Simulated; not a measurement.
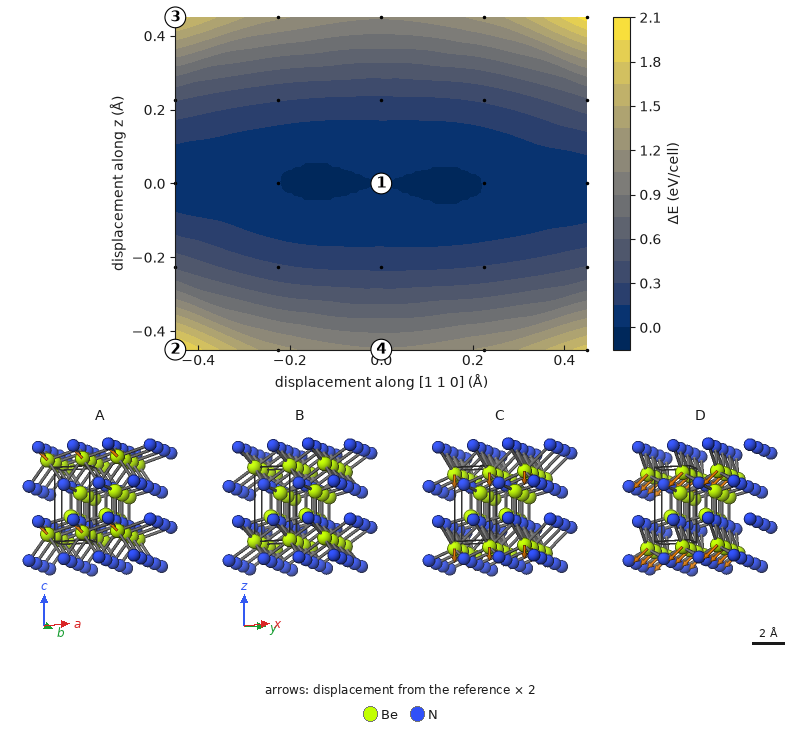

A scan of crystalline Be3N2 (P-3m1): a Be atom (one in each cell of 5 atoms) is moved over the plane of the Cartesian directions [1 1 0] and z, all else fixed. The map is interpolated between the computed points (dots). The frames are shuffled; each belongs to one numbered point. A ball-and-stick model of the cell of the calculation, repeated 2 × 3 × 1 with one cell outlined, seen nearly along the normal of the scanned plane. Orange arrows: displacements from the reference.

Method: DFT PBEsol, scalar-relativistic, plane waves, PAW. Set-up: plane-wave cutoff 420 eV; k-point mesh 9 × 9 × 6; occupations gaussian; smearing width 0.05 eV; no spin polarisation. Energies (free energies at the smearing named) are counted from the cell as listed in its source, which wasn't relaxed.

### Which frame belongs to which numbered point?

Point 1 is frame B, at (0.000, 0.000) and 0.00 eV/cell; 2 is frame D, at (−0.450, −0.450) and 2.02 eV/cell; 3 is frame A, at (−0.450, 0.450) and 1.72 eV/cell; 4 is frame C, at (0.000, −0.450) and 1.06 eV/cell. In pairs of (displacement along [1 1 0] (Å); displacement along z (Å)): the lowest computed points lie at (0.000, 0.000), (−0.225, 0.000), (0.225, 0.000) (0.00 eV/cell), the highest at (−0.450, −0.450), (0.450, 0.450) (2.02 eV/cell). The valley is tilted: raising the displacement along [1 1 0] is made harder by raising the displacement along z. Over the ranges scanned the energy rises more along the second axis, the displacement along z.

Time and hardware: 13 of the runs behind this (PBEsol single point; inputs of 5 atoms) took 0.79 to 4.8 s of wall time each (median 4.4 s), on one thread (processor not recorded). The program was a development build.
